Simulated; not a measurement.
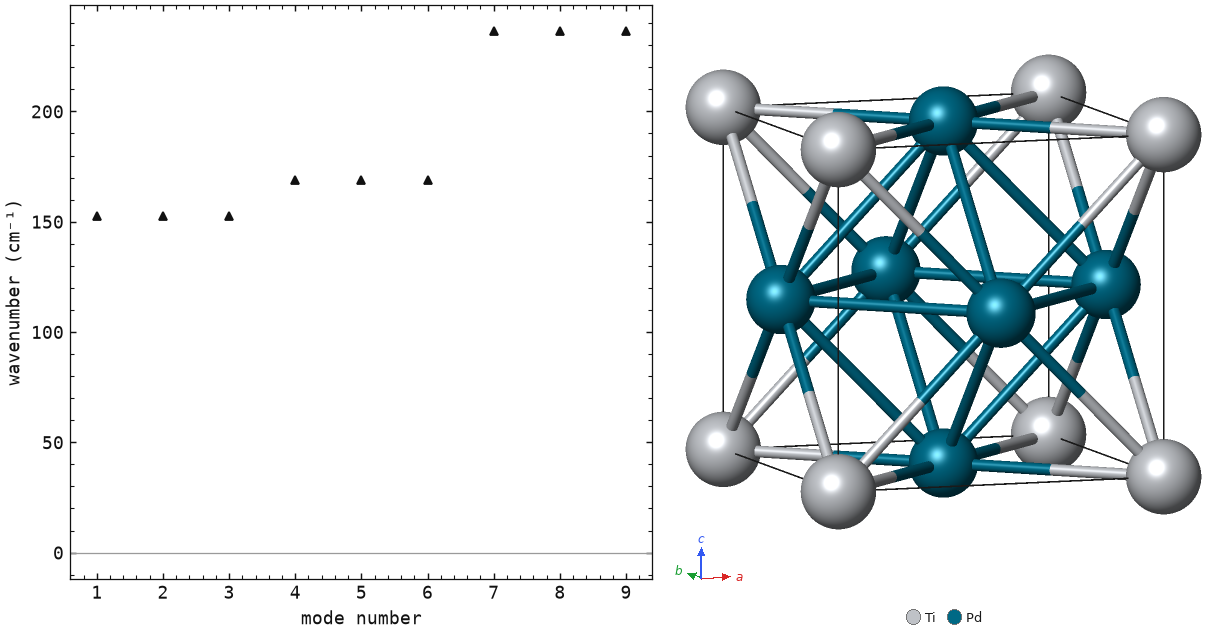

The plot gives the computed zone-centre optical phonon frequencies (the three acoustic modes are left out) for TiPd₃, space group Pm-3m (No. 221). The conventional cell is drawn beside the plot.

Cell as given: a = 3.808 Å, b = 3.808 Å, c = 3.808 Å, α = 90.00°, β = 90.00°, γ = 90.00°; 4 atoms.

Computed with an electronic-structure code: harmonic phonon frequencies at the zone centre with atoms at rest in the given cell, without the long-range term of polar modes, the three translations left out, imaginary frequencies are negative; plane waves with PAW datasets, Γ-centred k mesh. Level: LDA, no spin polarisation.

wave cutoff 420 eV; k mesh 12×12×12; occupations Fermi–Dirac; smearing width 0.15 eV; volume relative to the relaxed cell 0.98; phonon method linear response.

This calculation gives: highest mode 236.3 cm⁻¹ and lowest optical mode 152.5 cm⁻¹.

Now the cell is expanded by 2.0 % in volume, to 14.09 Å³/atom. Predict the effect.

The highest mode falls from 236.3 to 225.2 cm⁻¹ (−4.7 %) and the lowest optical mode falls from 152.5 to 145.5 cm⁻¹ (−4.6 %). The shift of the highest mode amounts to a Grüneisen parameter of 2.38.

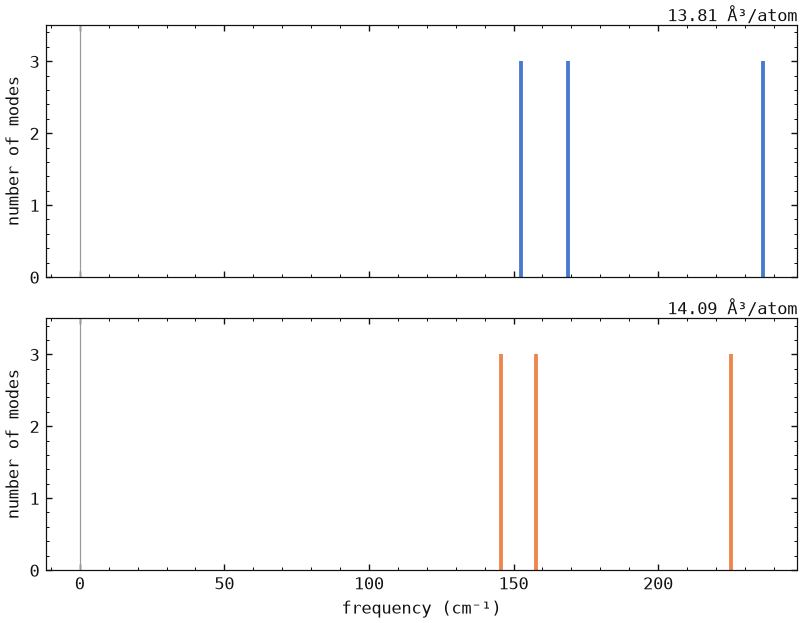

The two results together.

For both, limits of the calculation: metal sensitive to the k mesh.

Of two timed runs behind this (LDA phonon), the shorter needed 6 min of wall time and the longer 7.2 min, on one thread of Arm Neoverse V2. Launch command: `dft run input.yaml --threads 1 --pin off --max-ram 3072MiB --backend cpu --events-out ev --progress --plain --runs-dir out`. The hosts were shared, so the times are rough. The program was a development build.
